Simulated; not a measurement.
Start from this file.

```
In Sb
1.0
     5.99261    0.00000    0.00000
     0.00000    5.99261    0.00000
     0.00000    0.00000    5.99261
In Sb
4 4
Direct
  0.00000 0.00000 0.00000
  0.00000 0.50000 0.50000
  0.50000 0.00000 0.50000
  0.50000 0.50000 0.00000
  0.50000 0.00000 0.00000
  0.50000 0.50000 0.50000
  0.00000 0.00000 0.50000
  0.00000 0.50000 0.00000
```

Question: Give a crystallographic description of this input.

Answer: The material is InSb. It belongs to space group Fm-3m (No. 225) and has a face-centred cubic lattice. In terms of structure types, this is rock salt (NaCl type). Content of the cell: 4 In, 4 Sb (Z = 4). Each In atom has six Sb in an octahedral arrangement at 3.00 Å around it. Sb is coordinated by six In in an octahedral arrangement at 3.00 Å. The bonds build a three-dimensional framework.

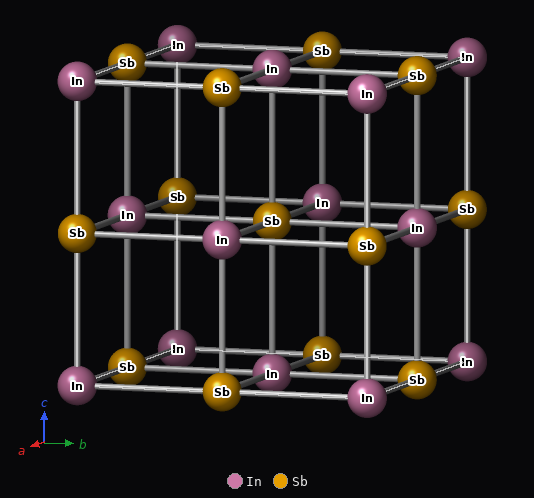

The image is a ball-and-stick drawing of a crystal, viewed slightly off an axis. The edges of the conventional unit cell are marked. Colours: indium pink, antimony orange.

The structure was taken from a structure listed in the Materials Project. The cell was then strained or its atoms displaced on purpose. The program was used for an electronic-structure calculation on it.

Time and hardware: the PBEsol single point behind this (2 atoms in its input) needed 10 s of wall time on one thread (processor not recorded). Command: `dft run input.yaml --threads 1 --pin off --max-ram 1331MiB --backend cpu --events-out ev --progress --plain --runs-dir out`. The program was a development build.
